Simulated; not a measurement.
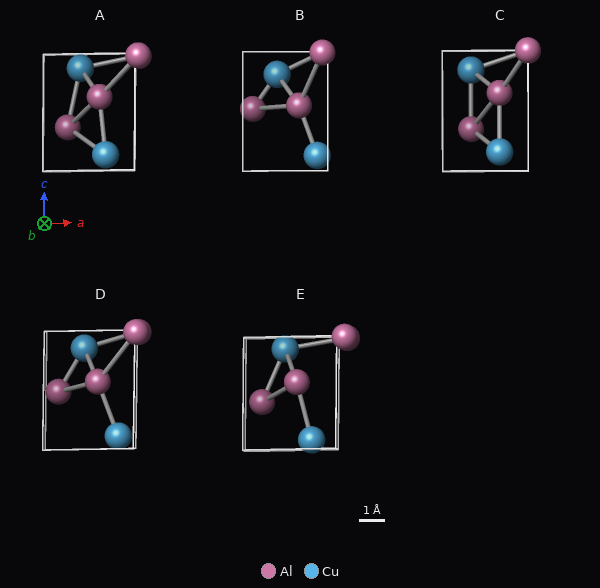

5 geometries from one relaxation of a crystal of Al3Cu2 (set up in P1), in shuffled order. Style: ball-and-stick. Shown: the cell of the calculation, along the b axis.

Case: all atoms moved at random, sigma 0.4 Å for each component, cell strained at random, sigma 0.01; relaxed back.

These are results of DFT LDA, scalar-relativistic, plane waves, PAW, not measurements. Settings: plane-wave cutoff 420 eV; k-point mesh 12 × 12 × 8; occupations gaussian; smearing width 0.15 eV; no spin polarisation; cell and atoms relaxed; force threshold 0.01 eV/Å; at most 80 steps.

**Put them in the order of the run, from the start to the converged end.**

B, D, E, A, C. They are steps 0, 2, 4, 6, 11, at +2641 meV per atom, +548 meV per atom, +164 meV per atom, +67.7 meV per atom relative to the last. The largest move relative to the cell is that of an Al atom, 1.13 Å along [3 1 −2]. By element the largest moves are Al 1.13 Å, Cu 0.75 Å. The volume changes by +2.4 %, with a 4.035 → 4.056 Å (+0.5 %), b 4.026 → 4.055 Å (+0.7 %), c 4.883 → 4.932 Å (+1.0 %), α 89.3° → 90.0°, γ 120.1° → 120.0°. Some distances before and after: Al–Cu 3.883 → 2.527 Å, Al–Cu 3.773 → 2.526 Å, Al–Al 1.616 → 2.766 Å, Al–Cu 3.632 → 2.512 Å. New near contacts form: Al–Cu (3.05 → 2.47 Å), Al–Cu (3.35 → 2.47 Å), Al–Cu (3.63 → 2.51 Å), Al–Cu (3.77 → 2.53 Å). Among the angles between lasting bonds that change: Al–Al–Cu 118.1° → 57.9°, Cu–Al–Cu 161.9° → 112.1°, Al–Al–Al 142.5° → 94.3°. The space group (tolerance 0.01 Å) goes from P1 (No. 1) to P-3m1 (No. 164). Over 10 accepted moves (11 points after the start) the energy falls by 2641 meV per atom. The largest force component goes from 20 to 0.0012 eV/Å. The pressure goes from 62.21 to 0.01 GPa. At 1 point the geometry stayed and the basis and grid were re-selected for the new cell (energy shift of 0.2 meV per atom at most each time). The run took 13 min on 2 threads of AMD EPYC 7R43 64-Core Processor (Zen 3) (shared host), peak memory 1.1 GiB.
